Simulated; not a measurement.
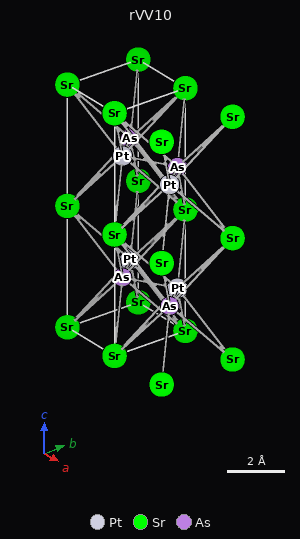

Crystalline SrAsPt (set up in P6_3/mmc), relaxed (cell and atoms) with several dispersion corrections. The picture shows the result with rVV10. Style: ball-and-stick. Shown: the cell of the calculation, repeated 2 × 1 × 1 with one cell outlined, slightly off an axis.

Computed with an electronic-structure code: r2SCAN, built-in PAW. (plane-wave cutoff 500 eV; k-point mesh 7 × 7 × 3; occupations fermi-dirac; smearing width 0.05 eV; no spin polarisation; cell and atoms relaxed; force threshold 0.01 eV/Å)

```json
{"dispersion correction": "rVV10", "volume (Å³/atom)": "23.346", "a (Å)": "4.243", "c (Å)": "8.983"}
{"dispersion correction": "D4", "volume (Å³/atom)": "23.441", "a (Å)": "4.247", "c (Å)": "9.002"}
{"dispersion correction": "D3(BJ)", "volume (Å³/atom)": "23.239", "a (Å)": "4.240", "c (Å)": "8.955"}
{"dispersion correction": "none", "volume (Å³/atom)": "?", "a (Å)": "?", "c (Å)": "?"}
{"dispersion correction": "D3(BJ)-ATM", "volume (Å³/atom)": "23.377", "a (Å)": "4.245", "c (Å)": "8.988"}
```

**Estimate the missing row from the others, and compare with the calculation.**

With none the volume is the largest of the series, above D4 (23.441). The calculation gives 23.689 Å³/atom (a = 4.255 Å, c = 9.066 Å). In order of volume: D3(BJ) < rVV10 < D3(BJ)-ATM < D4 < none; the spread is 1.9 %.

Whether another phase lies lower wasn't checked.

Timing: 5 timed runs behind this (inputs of 6 atoms) took 35 to 56 s of wall time each (median 44 s), on 2 threads of Arm Neoverse V1. For example: r2SCAN cell relaxation, 35 s; r2SCAN+D4 cell relaxation, 44 s; r2SCAN+D3(BJ) cell relaxation, 46 s. This isn't a like-for-like benchmark. The hosts were shared, so the times are rough. The program was a development build.
